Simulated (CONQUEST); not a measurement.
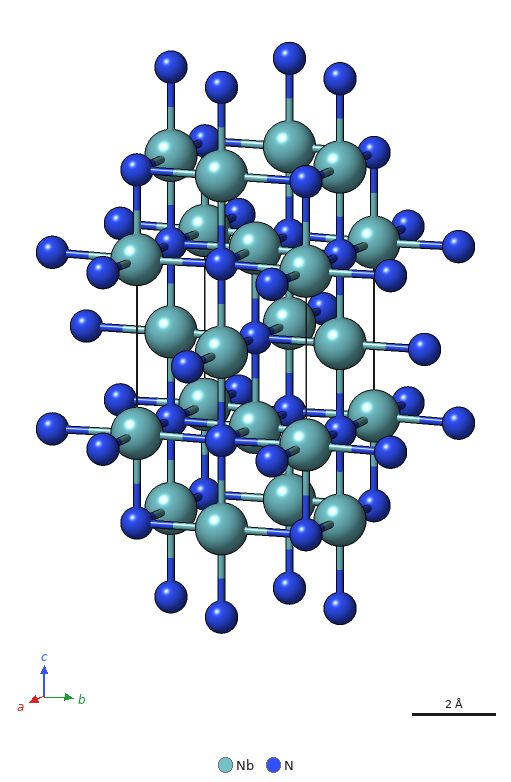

*The structure as given in the input (ball-and-stick view of the cell of the calculation, seen slightly off an axis; bonded neighbours outside the cell are drawn too).*

# Nb4N3: band-structure run

- system: Nb4N3 (I4/mmm, 14 atoms in the cell)
- method: Kohn-Sham DFT of a periodic cell, PBE with D2, PseudoDojo NC PBE, no spin polarisation (CONQUEST 1.3)

The structure derives from a Materials Project entry.

### The input
```
IO.Title Nb4N3
IO.Coordinates coords.dat
IO.FractionalAtomicCoords F
IO.Iprint 2
IO.Iprint_init 1
General.NumberOfSpecies 2
General.PseudopotentialType hamann
General.DFT_D2 T
AtomMove.TypeOfRun static
AtomMove.FullStress T
Grid.GridCutoff 100
DM.SolutionMethod diagon
Diag.MPMesh F
Diag.kT 0.00367493
minE.SCTolerance 1e-6
SC.MaxIters 100
SC.MaxPulay 3
minE.SelfConsistent F
General.LoadRho T
Diag.KspaceLines T
Diag.NumKptLines 9
Diag.NumKpts 10
IO.writeDOS T
%block ChemicalSpeciesLabel
1 92.910 Nb
2 14.010 N
%endblock
%block Diag.KpointLines
0.000000 0.000000 0.000000
0.000000 0.500000 0.000000
0.000000 0.500000 0.000000
0.500000 0.500000 0.000000
0.500000 0.500000 0.000000
0.000000 0.000000 0.000000
0.000000 0.000000 0.000000
0.000000 0.000000 0.500000
0.000000 0.000000 0.500000
0.000000 0.500000 0.500000
0.000000 0.500000 0.500000
0.500000 0.500000 0.500000
0.500000 0.500000 0.500000
0.000000 0.000000 0.500000
0.000000 0.500000 0.000000
0.000000 0.500000 0.500000
0.500000 0.500000 0.000000
0.500000 0.500000 0.500000
%endblock
```

Machine: 1 thread of Intel Xeon @ 2.50GHz (Skylake/Cascade Lake), 16 GiB of memory available, shared host.

Launched with:
```bash
Conquest (self-consistent run, then this one in the same folder)
```

### The program's output
```
Simulation cell dimensions:     8.3700 a0 x     8.3700 a0 x    16.4629 a0

      Atomic coordinates (a0)
         Atom         X         Y         Z  Species
            1    0.0000    4.1850    0.0000        1
            2    4.1850    0.0000    8.2315        1
            3    0.0000    0.0000    4.1796        1
            4    4.1850    4.1850   12.4110        1
            5    0.0000    0.0000   12.2834        1
            6    4.1850    4.1850    4.0519        1
            7    0.0000    4.1850    8.2315        1
            8    4.1850    0.0000    0.0000        1
            9    0.0000    0.0000    0.0000        2
           10    4.1850    4.1850    8.2315        2
           11    0.0000    4.1850    4.1157        2
           12    4.1850    0.0000   12.3472        2
           13    0.0000    4.1850   12.3472        2
           14    4.1850    0.0000    4.1157        2
    Using
        This calculation includes non-local pseudopotentials,
         with a maximum core radius of      8.30698119

    Job title: Nb4N3
    Job to be run: static calculation

    Ground state search:
      Support functions represented with PAO basis
      1:1 PAO to SF mapping
      Non-spin-polarised electrons
      Solving for the K matrix using diagonalisation
      Using Fermi-Dirac smearing

    Integration grid size:     40 x   40 x   80

    Integration grid spacing:  0.209 a0 x 0.209 a0 x 0.206 a0

    Number of species:  2
    --------------------------------------------------------
    |   #  mass (au)  Charge (e)  SF Rad (a0)  NSF  Label  |
    --------------------------------------------------------
    |   1     92.910      13.000        8.579   16  Nb     |
    |   2     14.010       5.000        5.859    8  N      |
    --------------------------------------------------------

    The functional used will be GGA PBE96

           radial cut-off to be used is taken to be max PAO cut-off radius for this species:    8.306981

           greatest ang. mom. for making density from PAOs:  2

           radial cut-off to be used is taken to be max PAO cut-off radius for this species:    5.483972

           greatest ang. mom. for making density from PAOs:  1
    Minimum blocs/proc is     2000. Maximum blocs/proc is     2000
    set_atom_dens: In set_atomic_density, electrons :     134.000000000000
 matrix_size & matrix_size_padH =          176         176

    Screened ion int: energy:    -410.974310842104 Ha

          Harris-Foulkes Energy            :      -561.038259455505454 Ha
          GroundState Energy (E-(1/2)TS)   :      -561.040301082235260 Ha
          Free Energy (E-TS)               :      -561.042342708965180 Ha
          DFT Total Energy                 :      -561.118511220607161 Ha
          Total number of electrons        :       133.999869177925859
      | Number of electrons      =       133.999869
      |* band energy as 2Tr[K.H] =      -131.810416247609396 Ha
      |  screened ion-ion energy =      -410.974310842104217 Ha
      |  Ha correction           =         5.378483125723891 Ha
      |  XC correction           =       -23.398188373674110 Ha
      | GS Energy as E-(1/2)TS   =      -561.040301082235260 Ha
      | Free Energy as E-TS      =      -561.042342708965180 Ha
      |* Harris-Foulkes energy   =      -561.038259455505454 Ha
      |* DFT total energy        =      -561.118511220607161 Ha
      |  estimated accuracy      =         0.080251765101707 Ha
    get_E_and_F: Change in energy during last step of electronic optimisation:  0.00000E+00

    BIBLIOGRAPHY: Please consider citing the following references in the conquest.bib file

    CONQUEST:         Bowler2002pt, Miyazaki2004, Nakata2020
    Basis:            Bowler2019
    DM:               Bowler:2006xr
    Pseudopotentials: Hamann2013, Bowler2019
    XC functional:    Perdew1996
```

### File coords.dat
```
    8.3699938485     0.0000000000     0.0000000000
    0.0000000000     8.3699938485     0.0000000000
    0.0000000000     0.0000000000    16.4629311703
14
  0.0000000000   4.1849969242   0.0000000000 1 T T T
  4.1849969242   0.0000000000   8.2314655852 1 T T T
  0.0000000000   0.0000000000   4.1795760397 1 T T T
  4.1849969242   4.1849969242  12.4110416248 1 T T T
  0.0000000000   0.0000000000  12.2833551307 1 T T T
  4.1849969242   4.1849969242   4.0518895455 1 T T T
  0.0000000000   4.1849969242   8.2314655852 1 T T T
  4.1849969242   0.0000000000   0.0000000000 1 T T T
  0.0000000000   0.0000000000   0.0000000000 2 T T T
  4.1849969242   4.1849969242   8.2314655852 2 T T T
  0.0000000000   4.1849969242   4.1157327926 2 T T T
  4.1849969242   0.0000000000  12.3471983777 2 T T T
  0.0000000000   4.1849969242  12.3471983777 2 T T T
  4.1849969242   0.0000000000   4.1157327926 2 T T T
```

### Summary

- outcome: converged
- space group (tolerance 0.01 Å): I4/mmm (139)
- electrons treated: 134
- Fermi energy of the self-consistent step: −5.342 eV
- gap on the band path: 0.00 eV
- wall time: 38 s
- peak memory: 0.99 GiB

Settings chosen away from the usual ones: SC.MaxPulay set to 3. Points of doubt noted for this run: small atomic basis.
